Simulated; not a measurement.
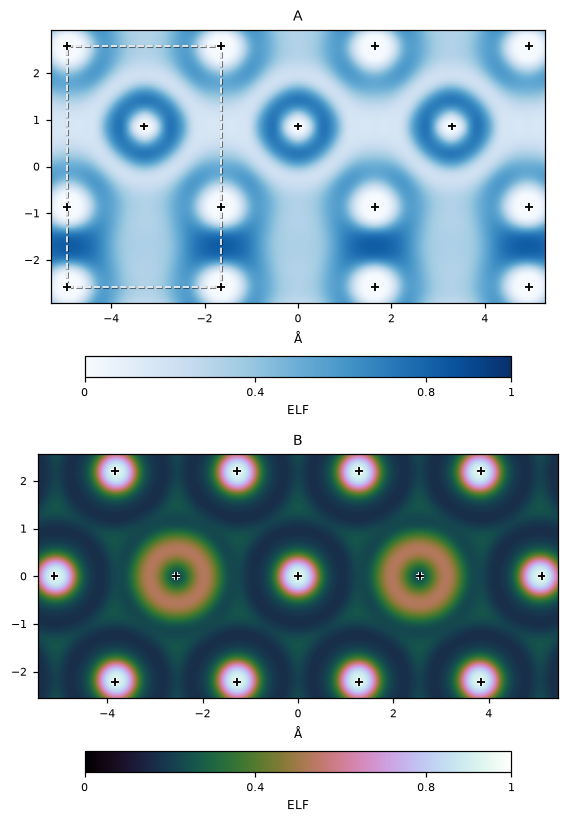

The ELF of 2 systems, each on a plane through atoms (crosses mark nuclei in the plane).

Theory: DFT LDA, scalar-relativistic, plane waves, PAW.

System 1: Cu$_{3}$Pd, the (111) plane of the conventional cell. Space group Pm-3m; computed without spin polarisation.

System 2: B$_{2}$W, the (110) plane of the conventional cell. Space group P6/mmm; computed pressure about 3 GPa in this cell.

```yaml
crystal:
  lattice:
    - [2.98012, 0.00000, 0.00000]
    - [-1.49006, 2.58086, 0.00000]
    - [0.00000, 0.00000, 3.29747]
  atoms:
    - { symbol: B, position: [0.33333, 0.66667, 0.50000] }
    - { symbol: B, position: [0.66667, 0.33333, 0.50000] }
    - { symbol: W, position: [0.00000, 0.00000, 0.00000] }
```

> Match each panel to its system.

Panel A is system 2, B$_{2}$W: the plane holds B and W. B–B (1.72 Å): the ELF peaks at about 0.85 between the atoms. Panel B is system 1, Cu$_{3}$Pd: the plane holds Cu and Pd. Cu–Pd (2.55 Å): the ELF is about 0.20 at the midpoint; no shared electron pair shows on this line.

Run times: of two timed runs behind this (LDA cell relaxation; inputs of 3 to 4 atoms), the shorter needed 17 s of wall time and the longer 85 s, on one thread of Intel Xeon 6975P-C (Granite Rapids) or Intel Xeon Platinum 8375C (Ice Lake). The hosts were shared, so the times are rough. The program was a development build.
